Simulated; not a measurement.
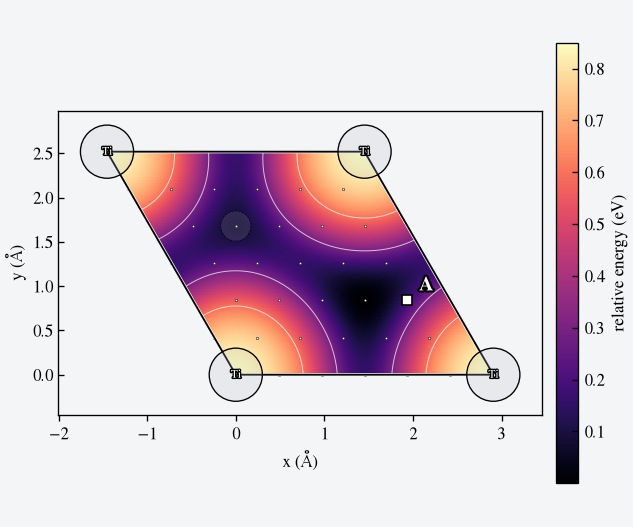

Cl on a Ti(111) slab cut from the Fm-3m phase, its upper half relaxed before the scan (12 atoms of substrate and one adsorbate in a 2 × 2 cell). Cl is moved over the surface cell; relaxed at each place: the height of the adsorbate's atoms; substrate rigid; the origin of the map has the adsorbate above Ti9. Places are given modulo a cell vector. The map is drawn in real space over the plane of the surface. The scan uses a 6 × 6 grid; 10 points were computed and 26 follow by symmetry. Places are given in fractions of the 1 × 1 surface cell. All energies are given in eV relative to the lowest grid point. Computed with DFT PBE, scalar-relativistic, plane waves, PAW. Settings: cutoff 420 eV, k-mesh 6×6×1, gaussian smearing 0.1 eV, no spin polarisation.

In the figure: a smooth colour map with a few white contour lines, dots at the grid points, labelled circles for the atoms of the top layer and small ones for the second layer, the outline of one cell of the plane, the point A. Between grid points the surface is interpolated.

### Which way does the force act at A, and how strong is it?

A, at (5/6, 2/6) of the cell vectors, is not a stationary point. The computed force is 0.72 eV/Å in the plane, pointing up and left in the picture (components −0.59 and 0.41 eV/Å).

PAW datasets: the set soft_1.

A run of the calculation behind this (13 atoms in its input) needed 9.1 min of wall time on 2 threads of Intel Xeon 6975P-C (Granite Rapids). Launch command: `dft run input.yaml --threads 2 --pin off --max-ram 6144MiB --backend cpu --events-out ev --progress --plain --runs-dir out`. The host was shared, so the time is rough. The program was a development build.
